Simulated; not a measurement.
# CuCl: one crystal by all-electron and frozen-core methods

Does the method matter for CuCl? The same cell, functional and mesh are run with full-potential LAPW, PAW with frozen cores and datasets made for this crystal.

Method: DFT PBE, scalar-relativistic.

### Step 1. The system as given

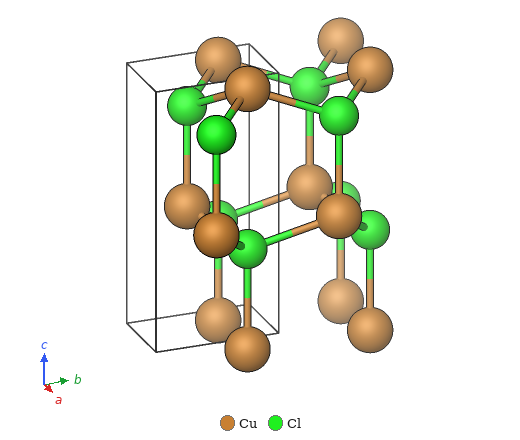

Start, viewed slightly off an axis; copper orange, chlorine green. 2×2×1 cells are drawn. Atoms on the faces are drawn again on the opposite ones.

Coordinates:

```cif
data_structure
_symmetry_space_group_name_H-M 'P 1'
_symmetry_Int_Tables_number 1
_cell_length_a 3.9100
_cell_length_b 3.9100
_cell_length_c 6.4200
_cell_angle_alpha 90.000
_cell_angle_beta 90.000
_cell_angle_gamma 120.000
_cell_volume 85.00
loop_
_atom_site_label
_atom_site_type_symbol
_atom_site_fract_x
_atom_site_fract_y
_atom_site_fract_z
_atom_site_occupancy
Cu1 Cu 0.33333 0.66667 0.00000 1
Cu2 Cu 0.66667 0.33333 0.50000 1
Cl1 Cl 0.33333 0.66667 0.38500 1
Cl2 Cl 0.66667 0.33333 0.88500 1
```

The cell is a deposited one (Crystallography Open Database entry 9008865); the temperature and pressure of the measurement aren't taken into account, and nothing was relaxed.

Atoms are numbered in the order of the input: Cu1, Cu2, Cl3, Cl4.

### Step 2. Full-potential LAPW

The input, input.yaml:

```yaml
crystal:
  lattice:
    - [3.9100002906, 0.0, 0.0]
    - [-1.9550001453, 3.3861595805, 0.0]
    - [0.0, 0.0, 6.42]
  atoms:
    - { symbol: Cu, position: [0.3333333333, 0.6666666667, 0.0] }
    - { symbol: Cu, position: [0.6666666667, 0.3333333333, 0.5] }
    - { symbol: Cl, position: [0.3333333333, 0.6666666667, 0.385] }
    - { symbol: Cl, position: [0.6666666667, 0.3333333333, 0.885] }
kpoints:
  mp_grid: { grid: [12, 12, 7] }
  band_path:
    path:
      - [0.0, 0.0, 0.0]
      - [0.5, 0.0, 0.0]
      - [0.3333333333, 0.3333333333, 0.0]
      - [0.0, 0.0, 0.0]
      - [0.0, 0.0, 0.5]
      - [0.5, 0.0, 0.5]
      - [0.3333333333, 0.3333333333, 0.5]
      - [0.0, 0.0, 0.5]
      - [0.5, 0.0, 0.5]
    npoints: 14
scf:
  occupations: { method: fermi_dirac, width: 0.03 }
hamiltonian:
  xc: pbe
  pseudopotentials: { kind: all_electron, lapw: { basis_error: 0.001 } }
output:
  forces: true
  stress: true
  eigenvalues: true
  populations: true
  dos: { projected: true, de: 0.2, e_range: [-14, 8] }
```

The run is started by

```bash
$ dft run input.yaml --threads 1 --pin off --max-ram 6144MiB --backend cpu --events-out ev --progress --plain --runs-dir out
```

Standard output:

```text
Cu: projections on atomic orbitals take those of the free atom 1s2 2s2 2p6 3s2 3p6 3d10 4s1, of charge +0.00 (hamiltonian.pseudopotentials.projection_atoms)
Cl: projections on atomic orbitals take those of the free atom 1s2 2s2 2p6 3s2 3p5, of charge +0.00 (hamiltonian.pseudopotentials.projection_atoms)
LAPW: plane waves up to 8.533 Å⁻¹, error target 1.0e-3 eV per atom; small_component_spin mean_spin; Cl in spheres of 1.064 Å, 15 of its electrons in bands, Dirac shells []; Cu in spheres of 1.311 Å, 19 of its electrons in bands, Dirac shells []
Engine: dft
Pseudopotentials: kind: all_electron
Pseudopotential: Cu, LAPW, valence charge 19, Koelling and Harmon's equation, gaussian nucleus
Pseudopotential: Cl, LAPW, valence charge 15, Koelling and Harmon's equation, gaussian nucleus
Functional definition: PBE
  parameter kappa = 0.804
  parameter beta = 0.06672455060314922
  exchange = pbe_x(kappa = kappa, mu = beta*pi^2/3)
  correlation = pbe_c(beta = beta)
Crystal: 4 atoms, lattice volume = 85.000 Å³
Basis set: ecut = 277.44109485432693 eV, 893 PW (Γ), exchange–correlation at level 2
Bands: 41, of which v1, the nominal top of the filled ones, is band 34 counted from 1 (33 counted from 0)
Symmetry: 12 space group operations
Space group: P63mc (ITA 186), of the structure as read, at distance tolerance 4.4e-5 Å
k-points: 76 of 1008 (time reversal used)
Non-local potential: Cu, projectors of the file, none
Non-local potential: Cl, projectors of the file, none
Initial density: superposition of atomic densities (chi_scale 0.1, normalization cell, long waves kept (reshape's long-wave potential 0.00 eV rms))
Initial wavefunctions: plane waves of lowest kinetic energy (no species holds an atomic orbital)
Functional: x = pbe(κ = 0.804, μ = 0.2195149727645171), c = pbe(β = 0.06672455060314922)
iter 1 solved again at ethr=1.01e-3 eV; its pass at ethr=1.00e-1 eV (dr2=6.88e-1 eV) is discarded
SCF iter   1: F=—  HF=-115186.506809 eV  |F-HF|=—  |Δ(HF+E_count)|=         —  Δρ=2.27e-2  dr2=6.90e-1  ethr=1.01e-3  ⟨swp⟩=2.0  Hψ=21165  notcnv=0
preconditioner: auto → Resta (q_TF=auto, 2.629 Å⁻¹)  ε∞=7.7  [insulator: Δε(μ)=0.123 eV  Ē_g=9.359 eV  σ=0.030 eV  W_gap=0.52  n_scr=22 (ndim 8)  ℏωp=24.2 eV  f_vac=0.198  D(μ)=0.18/eV (n_scr^D=0)  ε∞_Penn≈7.7]
SCF iter   2: F=—  HF=-115186.567057 eV  |F-HF|=—  |Δ(HF+E_count)|=   6.02e-2  Δρ=9.80e-3  dr2=1.18e-1  ethr=1.01e-3  ⟨swp⟩=3.0  Hψ=10550  notcnv=0
SCF iter   3: F=—  HF=-115186.127589 eV  |F-HF|=—  |Δ(HF+E_count)|=   4.39e-1  Δρ=9.55e-3  dr2=1.21e-1  ethr=1.74e-4  ⟨swp⟩=3.0  Hψ=10280  notcnv=0
SCF iter   4: F=—  HF=-115186.106612 eV  |F-HF|=—  |Δ(HF+E_count)|=         —  Δρ=3.97e-3  dr2=2.19e-2  ethr=1.74e-4  ⟨swp⟩=2.0  Hψ=9500  notcnv=0
the basis was enlarged: its passes take 476.7 KiB over the memory plan, 1 of 1 planned eigensolver slots
iter 5 solved again at ethr=1.98e-6 eV; its pass at ethr=3.21e-5 eV (dr2=1.34e-3 eV) is discarded
SCF iter   5: F=—  HF=-115186.110881 eV  |F-HF|=—  |Δ(HF+E_count)|=   4.27e-3  Δρ=1.07e-3  dr2=1.34e-3  ethr=1.98e-6  ⟨swp⟩=2.0  Hψ=15885  notcnv=0
SCF iter   6: F=—  HF=-115186.110911 eV  |F-HF|=—  |Δ(HF+E_count)|=   2.94e-5  Δρ=3.28e-4  dr2=1.70e-4  ethr=1.98e-6  ⟨swp⟩=3.0  Hψ=9601  notcnv=0
SCF iter   7: F=—  HF=-115186.111292 eV  |F-HF|=—  |Δ(HF+E_count)|=   3.81e-4  Δρ=8.02e-5  dr2=6.83e-6  ethr=2.50e-7  ⟨swp⟩=3.0  Hψ=10294  notcnv=0
SCF iter   8: F=—  HF=-115186.111313 eV  |F-HF|=—  |Δ(HF+E_count)|=   2.08e-5  Δρ=2.77e-5  dr2=1.14e-6  ethr=1.00e-8  ⟨swp⟩=3.0  Hψ=10268  notcnv=0
SCF iter   9: F=—  HF=-115186.111313 eV  |F-HF|=—  |Δ(HF+E_count)|=   7.62e-7  Δρ=1.13e-5  dr2=1.94e-7  ethr=1.68e-9  ⟨swp⟩=3.0  Hψ=9460  notcnv=0
SCF iter  10: F=-115186.111313 eV  HF=-115186.111313 eV  |F-HF|=8.66e-9  |Δ(HF+E_count)|=   2.04e-8  Δρ=2.62e-6  dr2=9.72e-9  ethr=2.85e-10  ⟨swp⟩=3.0  Hψ=9997  notcnv=0
SCF 1 converged in 10 iterations: F = -115186.111313 eV  dr2 = 9.72e-9
NSCF: frozen V_eff on 113 k-points
SCF converged after 10 iterations
Free energy (F): -115186.111313 eV
Harris-Foulkes:  -115186.111313 eV  (|F-HF|=8.66e-9)
Internal energy: -115186.111311 eV  (E = F + TS)
E sigma→0 (E₀):  -115186.111312 eV
Entropy (-TS):   -0.000002 eV (-0.001 meV/atom)
Fermi energy:    7.080843 eV
--- Per-component energies (eV) ---
  E_band       = -4175.328545
  E_kinetic    = 116858.984739
  E_xc         = -5217.219945
  E_electrostatic = -226827.876106  (all electrons and nuclei)
  E_smearing   = -0.000002  (= −TS)
  E_closure    = 0.000000  (closes the sum)
  E_atoms      = -115173.518009  (free atoms, spherical and without spin; not in F)
  Σ components = -115186.111313   (vs F -115186.111313, Δ=0.00e0)
  Basis errors (estimates in eV, not in F): energy 4.5e-4 per atom: plane waves 4.1e-4 (2.4e-4 summed), levels above the bands 5.8e-100, relativity 1.2e-7, radial functions 4.1e-5, core shells 1.7e-11; eigenvalues (radial functions only) 9.9e-7; not estimated: angular momenta, meshes, grids; target (lapw.basis_error) 1.0e-3; muffin-tin radii Cl 1.064 Å, Cu 1.311 Å
--- Forces (eV/Å), atoms counted from 1 ---
  atom   1  Cu     0.00000000     0.00000000     0.04453618
  atom   2  Cu     0.00000000    -0.00000000     0.04453618
  atom   3  Cl    -0.00000000     0.00000000    -0.04453452
  atom   4  Cl     0.00000000    -0.00000000    -0.04453452
  max |Σ_I F_I| component: 3.33e-6 eV/Å
--- Stress (GPa, compression-positive) ---
       -2.265837      -0.000000       0.000000
        0.000000      -2.265837       0.000000
        0.000000       0.000000      -2.687501
  P = ⅓ Tr σ = -2.4064 GPa (-24.064 kbar)
--- Band table (eV; the first three rows and the last of 76) ---
  k-point 0: bands = ["-240.7021", "-240.7021", "-179.6263", "-179.6263", "-179.6263", "-179.6263", "-179.6185", "-179.6185", "-104.0874", "-104.0874", "-61.5195", "-61.5195", "-61.5195", "-61.5195", "-61.5167", "-61.5164", "-9.9152", "-9.5519", "0.6385", "2.0370", "2.0370", "2.0921", "2.0921", "2.2783", "5.4289", "5.4289", "5.6037", "5.6037", "5.6711", "6.4081", "6.4081", "6.6062", "6.8267", "6.8267", "7.2687", "9.3418", "13.3102", "13.4184", "13.4184", "13.6106", "14.3410"]
  k-point 1: bands = ["-240.7021", "-240.7021", "-179.6263", "-179.6263", "-179.6263", "-179.6263", "-179.6185", "-179.6185", "-104.0874", "-104.0874", "-61.5195", "-61.5195", "-61.5195", "-61.5195", "-61.5166", "-61.5164", "-9.8982", "-9.5710", "0.7020", "2.0392", "2.0392", "2.0888", "2.0888", "2.1669", "5.4397", "5.4397", "5.5980", "5.5980", "5.7132", "6.4257", "6.4257", "6.5007", "6.8036", "6.8036", "7.5145", "9.3290", "13.1449", "13.3984", "13.4300", "13.4300", "14.2481"]
  k-point 2: bands = ["-240.7021", "-240.7021", "-179.6263", "-179.6263", "-179.6263", "-179.6263", "-179.6185", "-179.6185", "-104.0874", "-104.0874", "-61.5195", "-61.5195", "-61.5195", "-61.5195", "-61.5166", "-61.5164", "-9.8501", "-9.6238", "0.8859", "1.8817", "2.0456", "2.0456", "2.0799", "2.0799", "5.4691", "5.4691", "5.5799", "5.5799", "5.8283", "6.3323", "6.4773", "6.4773", "6.7400", "6.7400", "8.0330", "9.2580", "12.7869", "12.9519", "13.4803", "13.4803", "14.0286"]
  k-point 75: bands = ["-240.7021", "-240.7021", "-179.6263", "-179.6263", "-179.6263", "-179.6263", "-179.6185", "-179.6185", "-104.0874", "-104.0874", "-61.5197", "-61.5197", "-61.5197", "-61.5197", "-61.5165", "-61.5165", "-9.4468", "-9.4468", "0.8189", "0.8189", "1.3784", "1.4705", "2.2220", "2.2220", "5.3352", "5.3679", "5.5832", "5.5832", "5.7750", "5.7870", "5.7870", "5.8065", "6.0879", "6.0879", "11.0145", "11.0145", "12.3158", "12.7067", "12.7067", "12.7212", "15.9404"]
--- Löwdin populations: 4 sites ---
  site symbol       q [e]
     0     Cu     28.4110
     1     Cu     28.4110
     2     Cl     17.4510
     3     Cl     17.4510
  spilling = 0.003000 (of n_electrons = 92.000000)
```

Wall time 2.9 min (1 thread of Arm Neoverse V1, shared host); peak memory 0.61 GiB.

Read from it: pressure -2.41 GPa; gap 0.44 eV, direct at Γ; largest force 0.045 eV/Å.

Levels at the path's labelled points, in eV from the valence-band top:

```csv
point,band 31,band 32,band 33,band 34,band 35,band 36,band 37
Γ,-0.42,-0.22,0.00,0.00,0.44,2.52,6.48
M,-0.98,-0.98,-0.56,-0.56,3.18,3.87,4.74
K,-0.96,-0.95,-0.76,-0.76,4.40,4.40,4.70
Γ,-0.42,-0.22,0.00,0.00,0.44,2.52,6.48
A,-0.22,-0.22,-0.22,-0.22,2.02,2.02,5.69
L,-0.78,-0.78,-0.76,-0.76,3.25,3.25,5.11
H,-1.04,-1.04,-0.74,-0.74,4.17,4.17,5.70
A,-0.22,-0.22,-0.22,-0.22,2.02,2.02,5.69
L,-0.78,-0.78,-0.76,-0.76,3.25,3.25,5.11
```

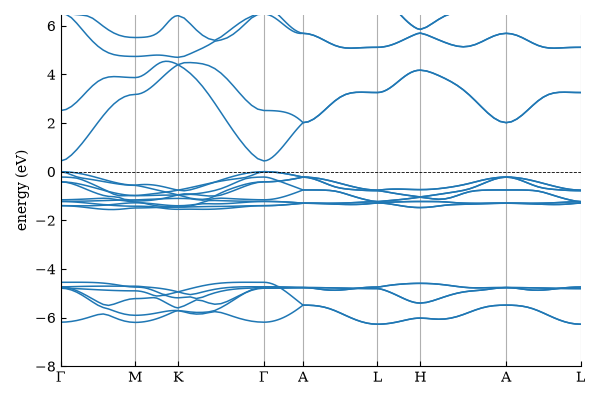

Bands along the path, counted from its valence-band top.

States per cell in windows of 1 eV (zero at the valence-band top; grid of 0.20 eV, so sharp peaks spill over the borders):

```csv
from,to,total,Cu 3d,Cl 3p,Cu 4s
-7,-6,1.02,0.03,0.81,0.17
-6,-5,4.77,0.32,3.93,0.45
-5,-4,6.21,0.91,5.22,0.02
-4,-3,0.00,0.00,0.00,0.00
-3,-2,0.00,0.00,0.00,0.00
-2,-1,10.67,10.42,0.10,0.04
-1,0,9.32,8.09,1.03,0.04
0,1,0.03,0.01,0.01,0.01
1,2,0.22,0.01,0.03,0.14
2,3,0.74,0.01,0.11,0.49
3,4,2.08,0.02,0.28,1.19
4,5,1.41,0.01,0.16,0.56
```

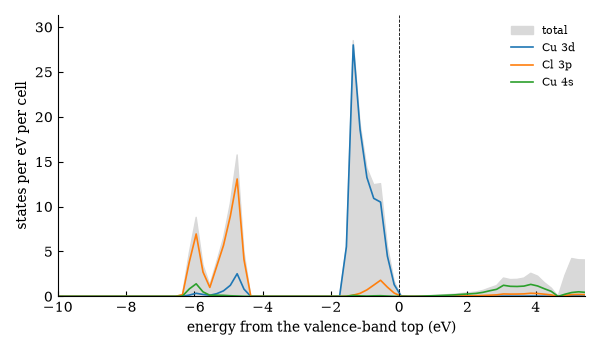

Density of states, total and projected.

[end of part 1 of 2]
